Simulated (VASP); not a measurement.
System: SiO2, space group P3_121, 9 atoms in the cell. The cell is scaled at fixed shape and fractional positions. At 13.33 Å³/atom, a = 5.016 Å, c = 5.506 Å (hexagonal axes). Method: PBE, VASP PAW PBE potentials, release 64 (Si, O), no spin polarisation, no spin-orbit coupling, 6×6×4 k mesh, 520 eV cutoff (VASP 6.6.1).

At 13.33 Å³/atom the lowest conduction levels at the points plotted lie 5.69 eV (Γ), 7.59 eV (A), 7.85 eV (M) and 8.39 eV (L) above the valence top at K.

> How does each level move from 12.80 Å³/atom to 13.86 Å³/atom?

Γ falls by 0.60 eV, A falls by 0.64 eV, M falls by 0.70 eV and L falls by 1.12 eV. Straight lines against ln V have slopes of −7.5 eV at Γ, −8.0 eV at A, −8.8 eV at M and −13.9 eV at L. The lowest is the one at Γ, over the whole range, so among these points the gap stays indirect.

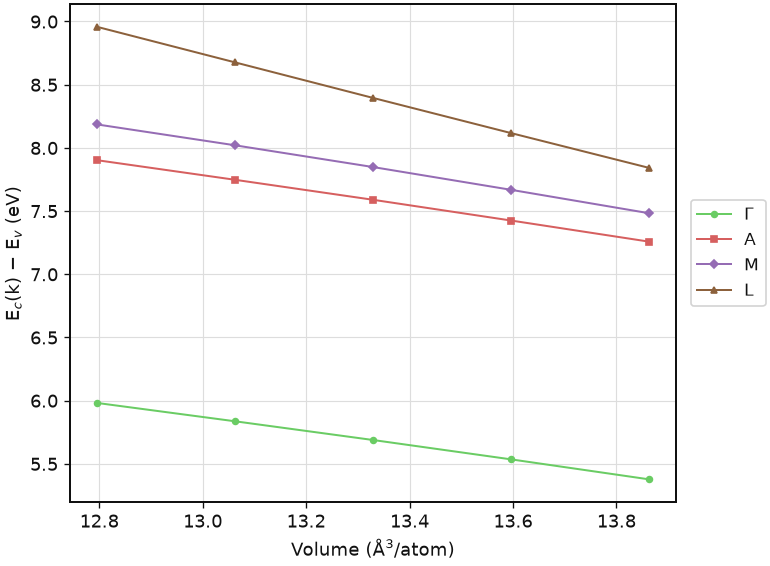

Lowest conduction level at each named k point, counted from the valence-band top at K.

| volume | Γ (eV) | A (eV) | M (eV) | L (eV) | pressure (GPa) |
| --- | --- | --- | --- | --- | --- |
| 12.80 Å³/atom | 5.98 | 7.90 | 8.18 | 8.96 | 8.2 |
| 13.06 Å³/atom | 5.84 | 7.75 | 8.02 | 8.68 | 4.0 |
| 13.33 Å³/atom | 5.69 | 7.59 | 7.85 | 8.39 | 0.2 |
| 13.60 Å³/atom | 5.54 | 7.43 | 7.67 | 8.12 | −3.2 |
| 13.86 Å³/atom | 5.38 | 7.26 | 7.48 | 7.84 | −6.3 |

LDA, GGA and most meta-GGA functionals understate gaps. The cell comes from a database of computed structures, and whether it is the stable form of this composition wasn't checked.

Run times: 5 timed runs behind this (PBE equation of state; inputs of 9 atoms) needed 57 to 62 s of wall time each (median 58 s), on 4 MPI ranks of Intel Xeon Platinum 8375C (Ice Lake). Launch command: `mpirun -np 4 vasp_std > vasp.out`. The hosts were shared with other jobs, which can slow a run.
